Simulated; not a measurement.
**InP₃: single-point calculation**

System: InP₃ (R-3m, 8 atoms in the cell).
Method: DFT, PBEsol, plane waves, PAW, spin-polarised.

The structure derives from an entry of the Crystallography Open Database. Some settings of this run were made unusual or wrong on purpose. Figures and captions count atoms from 1; the log counts them from 0 in places.

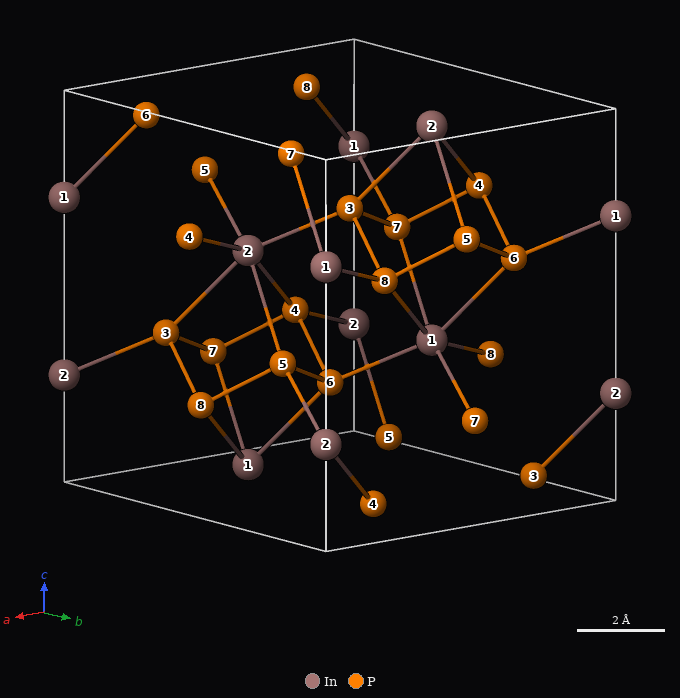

Fig. 1: The structure (ball-and-stick view of the cell 3 times as large as that of the calculation, set on its symmetry axes, seen at an oblique angle; atoms are numbered from 1 in the order of the input). An atom can appear more than once, as a periodic image.

What the run reported:

| quantity | value |
| --- | --- |
| outcome | converged |
| space group (tolerance 0.01 Å) | R-3m (166) |
| electrons treated | 56 |
| free energy | −15491.8581 eV |
| Fermi energy | 8.510 eV |
| gap on the k-point mesh | none (metallic) |
| net moment of the cell | 0.00 μB |
| integrated absolute moment | 0.00 μB |
| pressure | −0.07 GPa |
| largest force (length of the vector) | 0.064 eV/Å |
| hardware | 2 threads of Intel Xeon @ 2.50GHz (Skylake/Cascade Lake), 32 GiB of memory available, shared host |
| wall time | 2.5 min (CPU time 4.7 min) |
| peak memory | 1.5 GiB |

This input holds a deliberate fault: a spin that needn't suit the system (`magnetization`). It hardly changed the energy here: the run converged to that of the sound run within 1 meV per atom. The program warns: starting moments were lost or changed; the k-point mesh lowers the symmetry that the run can use.

Input:
```yaml
crystal:
  lattice:
    - [5.3996121304, 0.0, 0.0]
    - [0.5754330397, 7.8158565977, 0.0]
    - [0.2877165199, 3.9079282989, 3.7149867798]
  atoms:
    - { symbol: In, position: [0.7267210885, 0.7267210885, 0.0] }
    - { symbol: In, position: [0.2732789115, 0.2732789115, 0.0] }
    - { symbol: P, position: [0.758807372, 0.2052891173, 0.0] }
    - { symbol: P, position: [0.2052891173, 0.2052891173, 0.5535182548] }
    - { symbol: P, position: [0.2052891173, 0.758807372, 0.4464817452] }
    - { symbol: P, position: [0.241192628, 0.7947108827, 0.0] }
    - { symbol: P, position: [0.7947108827, 0.241192628, 0.5535182548] }
    - { symbol: P, position: [0.7947108827, 0.7947108827, 0.4464817452] }
basis:
  ecutwfc: 420
kpoints:
  mp_grid: { grid: [7, 5, 9] }
hamiltonian:
  xc: pbesol
scf:
  occupations: { method: gaussian, width: 0.1 }
  max_iter: 100
output:
  forces: true
  eigenvalues: true
  stress: true
magnetization:
  spin_polarized: true
  initial_magnetization: 15
```

Run as:
```bash
dft run input.yaml --threads 2 --pin off --max-ram 5120MiB --backend cpu --events-out ev --progress --plain --runs-dir out
```

Output:
```
Warning: crystal.symmetry: narrowed to the stabiliser of the k-point mesh — unitary ops 12 → 2; excluded 10 operations that carry a point of the 7×5×9 mesh (shift [0, 0, 0]) off the mesh (the run samples exactly the mesh kpoints.mp_grid names, as under crystal.symmetry.detect: false, and its converged state has the mesh's symmetry, not the crystal's; ε∞, the Born charges and the force constants of a linear response (`dielectric:` by the response, `phonons.method: dfpt`) are averaged over those of the crystal's operations that the state keeps within a tolerance, where `mesh_tensors`, `unaveraged_element` or `gamma_mean_max_change_ev_ang2` stands beside them; a row that `dielectric.field_direction` solves alone is averaged likewise, with nothing beside; a Γ-centred mesh of equal divisions is mapped onto itself by every operation and keeps the whole group, as does a half-shifted one under kpoints.further_shifts: images)
Engine: dft, x86_64-unknown-linux-gnu
Pseudopotentials: kind: paw
Pseudopotential: In, paw, valence charge 13, recommended cutoff 420 eV (normal), In.paw
Pseudopotential: P, paw, valence charge 5, recommended cutoff 420 eV (normal), P.paw
Functional definition: PBEsol
  exchange = pbesol_x
  correlation = pbesol_c
Crystal: 8 atoms, lattice volume = 156.782 Å³
Basis set: ecut = 420 eV, 3035 PW (Γ), exchange–correlation on 80×108×80 points (8 copies of the dense FFT grid, shifted against one another)
Bands: 44, of which v1, the nominal top of the filled ones, is band 28 counted from 1 (27 counted from 0)
Symmetry: 2 space group operations
k-points: 158 of 315
Non-local potential: In, projectors of the file, l = 0: 2, l = 1: 2, l = 2: 2, l = 3: 2
Non-local potential: P, projectors of the file, l = 0: 2, l = 1: 2, l = 2: 2
PAW form: soft (Blöchl's): semilocal exchange-correlation on the pseudo side does not see the compensation charge
PAW frozen core: In, regenerated for the run's functional, and the local potential with it (the file was generated under x = pbe(κ = 0.804, μ = 0.2195149727645171), c = pbe(β = 0.06672455060314922))
PAW frozen core: P, regenerated for the run's functional, and the local potential with it (the file was generated under x = pbe(κ = 0.804, μ = 0.2195149727645171), c = pbe(β = 0.06672455060314922))
PAW one-centre angular grid: In, 590 points (default); XC on 64 Gauss nodes
PAW one-centre angular grid: P, 110 points (default); XC on 64 Gauss nodes
Initial density: superposition of atomic densities (chi_scale 0.1, normalization cell)
Starting moments: Σ|m| = 15 μB on 8 of 8 sites
Initial wavefunctions: pseudopotential atomic-orbital guess
Functional: x = pbesol(κ = 0.804, μ = 0.12345679012345678), c = pbesol(β = 0.046)
iter 1 solved again at ethr=1.70e-3 eV; its pass at ethr=3.10e-3 eV (dr2=9.53e-1 eV) is discarded
SCF iter   1: F=—  HF=-15462.207397 eV  |F-HF|=—  |Δ(HF+E_count)|=         —  Δρ=5.24e-2 (↑5.24e-2 ↓4.76e-2)  dr2=9.84e-1  dr2_m=3.46e0  M=15.000 μB ∫|m|=15.000 μB  β_m=1.00  ethr=1.70e-3  ⟨swp⟩=1.1  Hψ=100728  notcnv=0
preconditioner: auto → Kerker (q_TF=auto, 2.298 Å⁻¹)  [metal: Δε(μ)=0.003 eV  Ē_g=13.163 eV  σ=0.100 eV  W_gap=0.02  n_scr=26 (ndim 8)  ℏωp=22.2 eV  f_vac=0.000  D(μ)=3.63/eV (n_scr^D=20)]
spin=Collinear: Kerker preconditioning applied to the charge; magnetization (m = ρ↑ − ρ↓) channel mixes plain (no charge-response kernel on spin).
SCF iter   2: F=—  HF=-15485.233314 eV  |F-HF|=—  |Δ(HF+E_count)|=         —  Δρ=5.71e-2 (↑5.18e-2 ↓5.71e-2)  dr2=1.56e0  dr2_m=3.92e0  M=1.182 μB ∫|m|=1.241 μB  β_m=0.30  ethr=1.70e-3  ⟨swp⟩=3.5  Hψ=26873  notcnv=0  defer=1
Mixer restart at iter 2: flushing history
SCF iter   3: F=—  HF=-15488.472353 eV  |F-HF|=—  |Δ(HF+E_count)|=    3.24e0  Δρ=4.28e-2 (↑3.84e-2 ↓4.28e-2)  dr2=1.01e0  dr2_m=2.15e0  M=0.622 μB ∫|m|=0.739 μB  β_m=0.30  ethr=1.70e-3  ⟨swp⟩=2.0  Hψ=18798  notcnv=0  defer=534
SCF iter   4: F=—  HF=-15490.078015 eV  |F-HF|=—  |Δ(HF+E_count)|=    1.61e0  Δρ=2.82e-2 (↑2.82e-2 ↓2.70e-2)  dr2=5.92e-2  dr2_m=1.08e0  M=0.434 μB ∫|m|=0.541 μB  β_m=0.30  ethr=1.70e-3  ⟨swp⟩=4.1  Hψ=29332  notcnv=0  defer=932
SCF iter   5: F=—  HF=-15490.934109 eV  |F-HF|=—  |Δ(HF+E_count)|=   8.56e-1  Δρ=2.01e-2 (↑1.99e-2 ↓2.01e-2)  dr2=1.13e-2  dr2_m=5.73e-1  M=0.250 μB ∫|m|=0.375 μB  β_m=0.30  ethr=1.06e-4  ⟨swp⟩=2.1  Hψ=25306  notcnv=0  defer=1371
SCF iter   6: F=—  HF=-15491.387108 eV  |F-HF|=—  |Δ(HF+E_count)|=   4.53e-1  Δρ=1.44e-2 (↑1.43e-2 ↓1.44e-2)  dr2=2.66e-3  dr2_m=2.95e-1  M=0.182 μB ∫|m|=0.288 μB  β_m=0.30  ethr=2.01e-5  ⟨swp⟩=2.0  Hψ=21211  notcnv=0  defer=1367
SCF iter   7: F=—  HF=-15491.617936 eV  |F-HF|=—  |Δ(HF+E_count)|=   2.31e-1  Δρ=1.03e-2 (↑1.01e-2 ↓1.03e-2)  dr2=1.46e-3  dr2_m=1.49e-1  M=0.169 μB ∫|m|=0.238 μB  β_m=0.30  ethr=4.74e-6  ⟨swp⟩=2.3  Hψ=20727  notcnv=0  defer=1367
SCF iter   8: F=—  HF=-15491.733525 eV  |F-HF|=—  |Δ(HF+E_count)|=   1.16e-1  Δρ=7.30e-3 (↑7.26e-3 ↓7.30e-3)  dr2=1.26e-4  dr2_m=7.61e-2  M=0.148 μB ∫|m|=0.197 μB  β_m=0.30  ethr=2.60e-6  ⟨swp⟩=2.1  Hψ=21870  notcnv=0  defer=1367
Mixer restart at iter 8: flushing history
spin-set hold released at iteration 8 (site moments contracting): the magnetisation degrees of freedom join the quasi-Newton model from the next iteration; the mixer history was flushed
SCF iter   9: F=—  HF=-15491.792343 eV  |F-HF|=—  |Δ(HF+E_count)|=   5.88e-2  Δρ=5.30e-3 (↑5.25e-3 ↓5.30e-3)  dr2=1.23e-4  dr2_m=3.99e-2  M=0.119 μB ∫|m|=0.159 μB  β_m=0.65  ethr=2.26e-7  ⟨swp⟩=3.0  Hψ=25142  notcnv=0  defer=1367
SCF iter  10: F=—  HF=-15491.857755 eV  |F-HF|=—  |Δ(HF+E_count)|=   6.54e-2  Δρ=3.53e-4 (↑3.44e-4 ↓3.53e-4)  dr2=1.37e-5  dr2_m=1.72e-4  M=0.008 μB ∫|m|=0.025 μB  β_m=0.82  ethr=2.19e-7  ⟨swp⟩=4.0  Hψ=28881  notcnv=0  defer=1367
SCF iter  11: F=—  HF=-15491.858112 eV  |F-HF|=—  |Δ(HF+E_count)|=   3.57e-4  Δρ=1.00e-4 (↑9.82e-5 ↓1.00e-4)  dr2=3.68e-6  dr2_m=1.38e-5  M=0.002 μB ∫|m|=0.008 μB  β_m=0.91  ethr=2.45e-8  ⟨swp⟩=3.2  Hψ=26527  notcnv=0  defer=1672
SCF iter  12: F=—  HF=-15491.858147 eV  |F-HF|=—  |Δ(HF+E_count)|=   3.52e-5  Δρ=1.19e-5 (↑9.75e-6 ↓1.19e-5)  dr2=6.05e-7  dr2_m=9.82e-8  M=0.000 μB ∫|m|=0.001 μB  β_m=0.94  ethr=6.58e-9  ⟨swp⟩=3.1  Hψ=25193  notcnv=0  defer=1757
SCF iter  13: F=—  HF=-15491.858147 eV  |F-HF|=—  |Δ(HF+E_count)|=   2.25e-7  Δρ=4.01e-6 (↑4.01e-6 ↓3.31e-6)  dr2=1.77e-7  dr2_m=4.33e-9  M=-0.000 μB ∫|m|=0.000 μB  β_m=0.97  ethr=1.08e-9  ⟨swp⟩=2.0  Hψ=21742  notcnv=0  defer=1804
SCF iter  14: F=—  HF=-15491.858147 eV  |F-HF|=—  |Δ(HF+E_count)|=  7.75e-10  Δρ=1.36e-6 (↑1.36e-6 ↓1.29e-6)  dr2=2.39e-8  dr2_m=8.70e-10  M=-0.000 μB ∫|m|=0.000 μB  β_m=0.99  ethr=1.79e-10  ⟨swp⟩=12.5  Hψ=67841  notcnv=0
SCF iter  15: F=—  HF=-15491.858147 eV  |F-HF|=—  |Δ(HF+E_count)|=   1.50e-9  Δρ=3.22e-7 (↑2.68e-7 ↓3.22e-7)  dr2=4.82e-10  dr2_m=7.89e-11  M=-0.000 μB ∫|m|=0.000 μB  β_m=0.99  ethr=4.27e-11  ⟨swp⟩=3.9  Hψ=33042  notcnv=0
SCF iter  16: F=-15491.858147 eV  HF=-15491.858147 eV  |F-HF|=1.46e-11  |Δ(HF+E_count)|=  1.13e-10  Δρ=7.03e-8 (↑7.03e-8 ↓6.71e-8)  dr2=3.49e-11  dr2_m=1.89e-12  M=-0.000 μB ∫|m|=0.000 μB  ethr=1.00e-12  ⟨swp⟩=2.0  Hψ=24026  notcnv=0
SCF 1 converged in 16 iterations: F = -15491.858147 eV  dr2 = 3.49e-11
  greatest PAW one-centre occupation: 0.983 electrons in one spin orbital (limit 2), on the In atom at site 1 (counted from 0), in its partial waves of l = 2
```

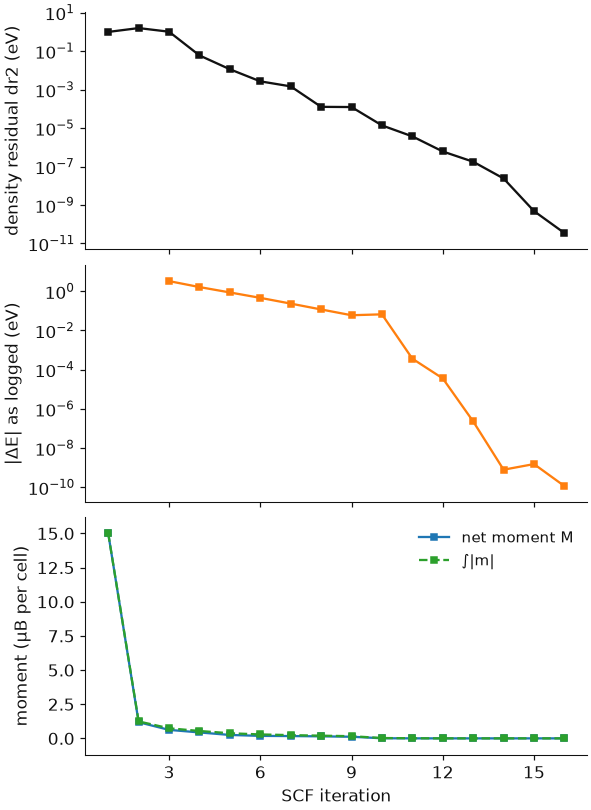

Fig. 2: Convergence of the self-consistent field: density residual dr2, size of the energy change and magnetic moment against the SCF iteration. The residual falls almost steadily, with no more than small rises. The net moment goes from 15.0 to 0.0 μB per cell, and ∫|m| falls to zero.

```
WARN: the starting moments were not kept: the SCF closed with an absolute magnetisation of 2.7e-6 μB, where they sum to 15 μB in size (8 sites). That is at most 0.1 of that sum. Measured as dr2_m measures the in/out step, that magnetisation stands 3.0e-13 eV from none, at or under the dr2_threshold of 1.0e-7 eV: it is no larger than a step whose dr2_m would equal this threshold. The system may hold no moment; this SCF shows only that its start led to no more than that. To try another start: raise the starting moments (crystal.atoms[].spin, magnetization.per_species, magnetization.initial_magnetization, or on a non-collinear deck that types none of these the spinor_matrix: blocks that start its atoms; where the total moment is fixed, keep their sum and leave initial_magnetization as it is; typed ones take the place of any that the run laid by itself, positive ones on a crystal's lanthanoids without a Hubbard term where scf.initial_density.shell_occupations: [] is typed) or, if the notice of its spin-set hold's release reads "site moments contracting" or "site moments show no strong build", lengthen the hold (scf.mixing.spin_hold: { on: { confirm: 4 } }). Each may lead to a state that holds a moment. A second SCF, from the converged charge density, with the starting moments and any scf.initial_density.shell_occupations laid on it anew, would have followed, and was not run: the deck does not ask for one (magnetization.retry_lost_moments is false, the default). To let it run, set magnetization.retry_lost_moments: true and run the deck again, where that key's refused combinations let it; where memory then withholds it, that run's warning says so.
SCF converged after 16 iterations
Magnetization: -0.0000 μB (28.0000 up, 28.0000 down)
Absolute magnetization: 0.0000 μB (∫|ρ↑−ρ↓|, with the PAW one-centre terms)
Spin contamination: 0.0000 ħ² per cell (⟨S²⟩ above its minimum at these occupations)
Per-site moments (μB) at R_I (Å): [(1.651109416566896e-8, 1.0876168129548323), (1.6511094291530362e-8, 1.0876168129548323), (-5.953733288046403e-8, 0.9133399517163631), (3.349830741783126e-8, 0.9133399517163632), (3.1653361533265035e-8, 0.9133399517163632), (-5.953733289217022e-8, 0.9133399517163632), (3.165336150463952e-8, 0.9133399517163632), (3.349830738356848e-8, 0.9133399517163631)]
Free energy (F): -15491.858147 eV
Harris-Foulkes:  -15491.858147 eV  (|F-HF|=1.46e-11)
Internal energy: -15491.851163 eV  (E = F + TS)
E sigma→0 (E₀):  -15491.854655 eV
Entropy (-TS):   -0.006984 eV (-0.873 meV/atom)
Fermi energy:    8.509925 eV
--- Per-component energies (eV) ---
  E_band       = -10.185556
  E_kinetic    = 908.336841
  E_local      = -2833.290578  (includes V_loc(G=0)·N_el)
  E_nonlocal   = 942.097404
  E_hartree    = 1095.212673
  E_xc         = -793.066337
  E_vxc        = -564.264694  (∫ρ·V_xc dr)
  E_paw        = -11494.185126  (= ΣΔE_a)
  E_vpaw       = -653.489783  (= ΣTr[D̂ρ^β])
  E_aug_tail   = 0.000069  (compensation charges beyond the density's cutoff)
  E_ewald      = -3317.704490
  E_core_change = 0.748381  (= ΣΔE_core)
  E_smearing   = -0.006984  (= −TS)
  E_closure    = -0.000000  (closes the sum)
  Σ components = -15491.858147   (vs F -15491.858147, Δ=0.00e0)
--- Forces (eV/Å), atoms counted from 1 ---
  atom   1  In    -0.03158478    -0.05263590     0.00376587
  atom   2  In     0.03158478     0.05263590    -0.00376587
  atom   3  P     -0.04489002    -0.01590945    -0.00083367
  atom   4  P     -0.01246613    -0.04869806    -0.03031150
  atom   5  P     -0.01170027    -0.05165222     0.03550462
  atom   6  P      0.04489002     0.01590945     0.00083367
  atom   7  P      0.01170027     0.05165222    -0.03550462
  atom   8  P      0.01246613     0.04869806     0.03031150
  max |Σ_I F_I| component: 1.39e-17 eV/Å
--- Stress (GPa, compression-positive) ---
       -0.112808      -0.126451       0.005567
       -0.126451      -0.133148      -0.029811
        0.005567      -0.029811       0.031376
  P = ⅓ Tr σ = -0.0715 GPa (-0.715 kbar)
--- Band table (eV; the first three rows and the last of 316) ---
  k-point 0 ↑: bands = ["-5.9672", "-5.9663", "-5.8255", "-5.8246", "-5.7706", "-5.7366", "-5.7178", "-5.7056", "-5.7055", "-5.6807", "-5.6806", "-2.9246", "-2.9230", "0.2680", "0.2695", "0.6365", "1.7733", "3.3343", "3.3356", "4.1168", "5.0056", "5.0067", "5.3170", "6.2389", "6.2413", "6.3915", "7.8067", "7.8083", "8.2962", "8.3135", "10.5056", "10.7986", "10.7987", "12.2045", "13.1460", "13.1466", "14.7529", "15.5515", "15.5517", "15.7280", "15.7290", "16.0547", "16.0555", "16.0910"]
  k-point 1 ↑: bands = ["-5.9938", "-5.9547", "-5.8290", "-5.8215", "-5.7405", "-5.7193", "-5.7114", "-5.7019", "-5.7013", "-5.6820", "-5.6158", "-3.0899", "-2.9558", "-0.1211", "0.2205", "1.0309", "2.0426", "3.1219", "3.3473", "4.2589", "4.9812", "5.1828", "5.3008", "5.6031", "6.2106", "6.6651", "7.2602", "7.6530", "8.6035", "9.1197", "10.8687", "11.0500", "11.3256", "12.4903", "12.8275", "13.1682", "14.3478", "14.7108", "14.8530", "15.0487", "15.5403", "15.8304", "16.2914", "17.1948"]
  k-point 2 ↑: bands = ["-6.0042", "-5.9237", "-5.8359", "-5.8134", "-5.7458", "-5.7235", "-5.7132", "-5.7019", "-5.6935", "-5.6850", "-5.3311", "-3.4337", "-3.0532", "-0.3647", "-0.1158", "1.1202", "2.6929", "3.0631", "3.8186", "4.1390", "4.2682", "5.1512", "5.3585", "5.6658", "6.1385", "6.7262", "7.0586", "7.8879", "9.4753", "9.7636", "11.6260", "11.6678", "11.8726", "12.4150", "12.8452", "13.1355", "13.3331", "13.4911", "14.2748", "15.3252", "15.5984", "15.6207", "16.1830", "16.3034"]
  k-point 157 ↓: bands = ["-5.9880", "-5.9077", "-5.8536", "-5.8145", "-5.7509", "-5.7337", "-5.7022", "-5.7013", "-5.6946", "-5.6900", "-5.0943", "-3.8811", "-2.8623", "-0.3545", "-0.2384", "0.7713", "3.1870", "3.3321", "3.5728", "3.9784", "4.2331", "4.7296", "5.2957", "6.0400", "6.5187", "7.0684", "7.2804", "7.6011", "9.0695", "10.7770", "11.2231", "11.5526", "11.9207", "12.0485", "13.3536", "13.5778", "13.7452", "14.2286", "14.4006", "14.6075", "15.0659", "15.4153", "15.6441", "16.2182"]
```
